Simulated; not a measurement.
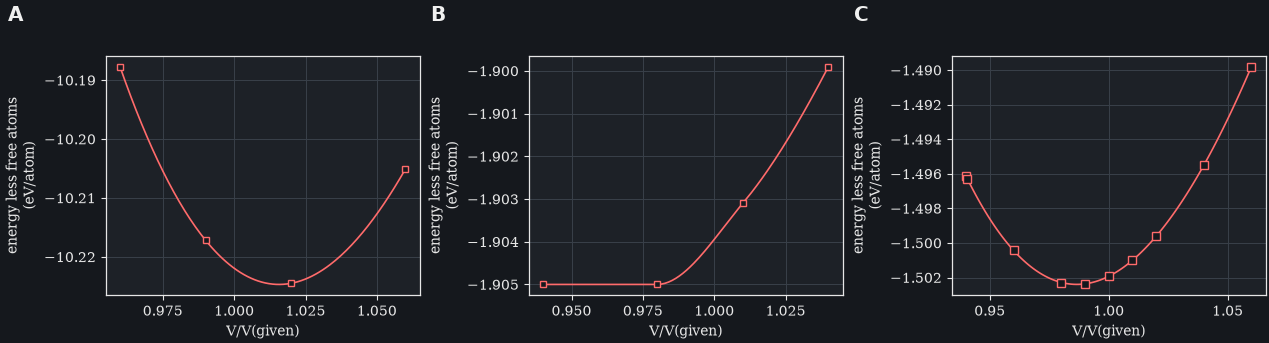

Each panel shows the energy less free atoms against V/V(given) for one of these solids: Li, R-3m (No. 166), 21.1 Å³/atom; Mg, P6_3/mmc (No. 194), 23.2 Å³/atom; TaN, P-62m (No. 189), 11.3 Å³/atom.

Method: periodic Kohn-Sham DFT of a crystal at fixed atoms, scaled to the stated factor times the given cell; pressure positive in compression, energy less spherical unpolarised free atoms. Level: PBE.

Which panel belongs to which solid?

Answer. A is TaN (energy less free atoms from −10.2245 eV/atom to −10.1877 eV/atom); B is Li (energy less free atoms from −1.9050 eV/atom to −1.8999 eV/atom); C is Mg (energy less free atoms from −1.5024 eV/atom to −1.4898 eV/atom, V0 22.93 Å³/atom, B0 36.1 GPa).

For Li, limits of the calculation: the atomic fractions, and in a volume scan the shape, are frozen while scaling, which makes layered, chain and framework solids too stiff.

For Mg, limits of the calculation: the atomic fractions, and in a volume scan the shape, are frozen while scaling, which makes layered, chain and framework solids too stiff.

For TaN, limits of the calculation: no spin-orbit coupling on heavy atoms; the atomic fractions, and in a volume scan the shape, are frozen while scaling, which makes layered, chain and framework solids too stiff.

Time and hardware: 18 timed runs behind this (inputs of 2 to 6 atoms) needed 2.6 s to 1.9 min of wall time each (median 3.5 s), on 1 to 2 threads of Intel Xeon 6975P-C (Granite Rapids). Launch command of the longest: `dft run input.yaml --threads 2 --pin off --max-ram 6144MiB --backend cpu --events-out ev --progress --plain --runs-dir out`. The hosts were shared with other jobs. The program was a development build.
